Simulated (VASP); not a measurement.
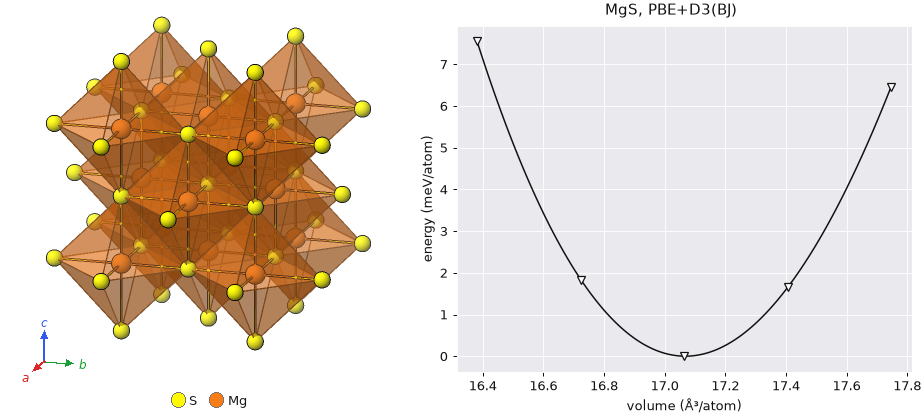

The figure shows the energy against volume for MgS, space group Fm-3m (No. 225). The conventional cell is drawn beside the plot.

Structure:
```cif
data_structure
_symmetry_space_group_name_H-M 'P 1'
_symmetry_Int_Tables_number 1
_cell_length_a 3.6409
_cell_length_b 3.6409
_cell_length_c 3.6409
_cell_angle_alpha 60.000
_cell_angle_beta 60.000
_cell_angle_gamma 60.000
_cell_volume 34.13
loop_
_atom_site_label
_atom_site_type_symbol
_atom_site_fract_x
_atom_site_fract_y
_atom_site_fract_z
_atom_site_occupancy
S1 S 0.50000 0.50000 0.50000 1
Mg1 Mg 0.00000 0.00000 0.00000 1
```

Method: plane-wave DFT, no spin polarisation; energies at scaled volumes of the given cell, shape and fractions fixed, counted from the fit's minimum, third-order Birch-Murnaghan fit (VASP 6.6.1). Level: PBE with D3(BJ).

- k mesh: 8×8×8
- occupations: Gaussian
- smearing width: 0.02 eV
- potentials: VASP PAW PBE potentials, recommended
- wave cutoff: 520 eV

From this curve and the settings, what does the calculation give for the pressure at the same points?

The pressure falls from 3.62 GPa at volume 16.38 Å³/atom to −2.98 GPa at 17.75 Å³/atom, and changes sign near 17.06 Å³/atom.

```
volume (Å³/atom)  pressure (GPa)
           16.38            3.62
           16.72            1.71
           17.06           -0.01
           17.41           -1.57
           17.75           -2.98
```

Timing: 6 timed runs behind this (PBE+D3(BJ) equation of state; inputs of 2 atoms) took 15 to 91 s of wall time each (median 18 s), on one MPI rank of Intel Xeon Platinum 8375C (Ice Lake). Launch command: `mpirun -np 1 vasp_std > vasp.out`. The hosts were shared with other jobs.
